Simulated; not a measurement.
InAs

Input file:

```
crystal:
  lattice:
    - [4.3113997005, 0.0, 0.0]
    - [-2.1556998503, 3.7337816665, 0.0]
    - [0.0, 0.0, 7.08878558]
  atoms:
    - { symbol: In, position: [0.3333333333, 0.6666666667, 0.00058814] }
    - { symbol: In, position: [0.6666666667, 0.3333333333, 0.50058814] }
    - { symbol: As, position: [0.3333333333, 0.6666666667, 0.37491186] }
    - { symbol: As, position: [0.6666666667, 0.3333333333, 0.87491186] }
hamiltonian:
  xc: pbe
  pseudopotentials: { kind: paw }
kpoints:
  mp_grid: { grid: [7, 7, 4] }
scf:
  occupations: { method: gaussian, width: 0.027 }
output:
  forces: true
  stress: true
  eigenvalues: true
  write_density: true
  write_potential: true
  elf: true
  volumetric_format: npy
```

Run with:

```sh
dft run input.yaml --threads 2 --pin off --max-ram 5632MiB --backend cpu --events-out ev --progress --plain --runs-dir out
```

Below, planes, directions and counts refer to the conventional cell (a = 4.31 Å, b = 4.31 Å, c = 7.09 Å, α = 90.00°, β = 90.00°, γ = 120.00°).

Space group P6₃mc; a structure from a database of computed crystals, not necessarily the ambient phase.

Computed with Kohn-Sham DFT of a periodic cell, PBE, built-in PAW.

What will maps of the valence pseudo-density and electron localisation function show?

Answer. In–As (2.65 Å): ρ at the midpoint is about 0.4 e/Å³; the ELF peaks at about 0.75 between the atoms.

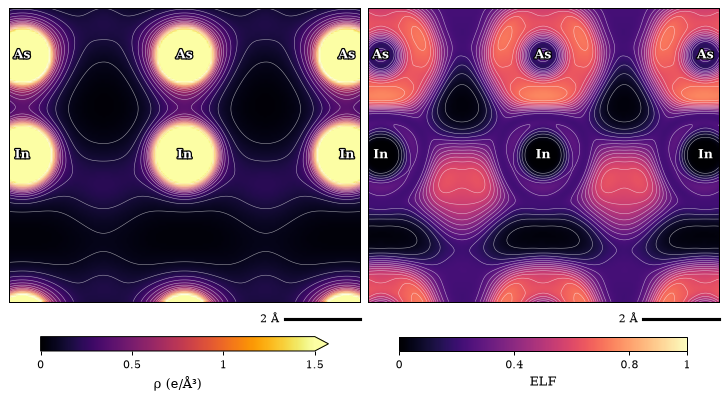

Computed valence pseudo-density and electron localisation function on the (010) plane of the conventional cell, in this order. 

The density is the valence pseudo-density of a PAW calculation; it isn't the true density close to the nuclei.

Time and hardware: the PBE single point behind this (4 atoms in its input) took 7.2 s of wall time on 2 threads of Arm Neoverse V1, with a peak memory of 0.38 GiB. The host was shared, so the time is rough. The program was a development build.
